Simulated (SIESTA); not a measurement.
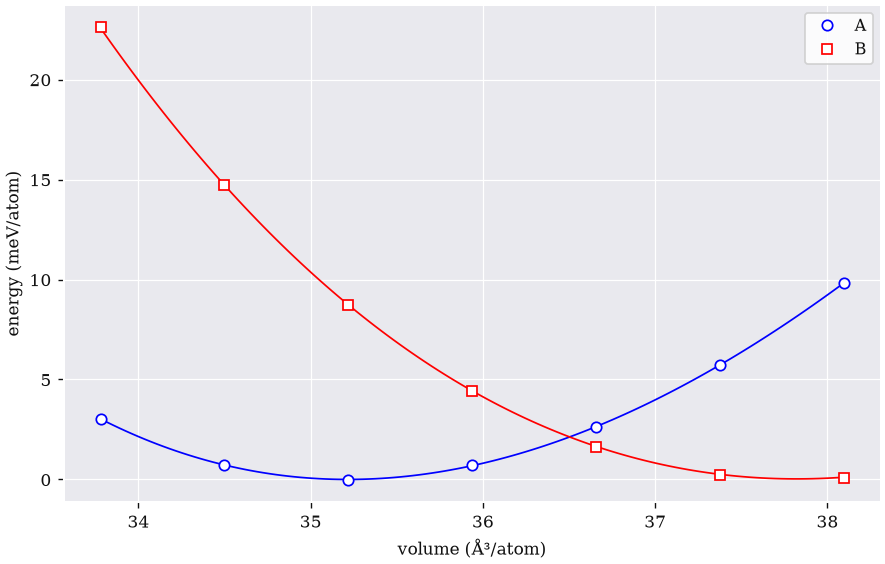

Plotted: energy against volume, with one curve for each functional, for KBr (space group Fm-3m). The labels are replaced by letters. In alphabetical order the cases are: PBE; PBEsol.

How it was computed, with SIESTA 5.4.2: DFT in numerical atomic orbitals with pseudopotentials, no spin polarisation; energies at scaled volumes of the given cell, shape and fractions fixed, counted from the fit's minimum, third-order Birch-Murnaghan fit. All runs: no spin polarisation.

k mesh 7×7×7; occupations Fermi–Dirac; smearing width 0.05 eV; potentials PseudoDojo 0.4 standard, converted to PSML, two zetas on semicore shells.

Question: Which letter stands for which functional?

Answer: A: PBEsol; B: PBE.

Note: mulliken charges mean little with such far-reaching orbitals.

Cost: 16 timed runs behind this (inputs of 2 atoms) took 25 s to 3.7 min of wall time each (median 32 s), on one thread of Arm Neoverse V1. The hosts were shared, so the times are rough.
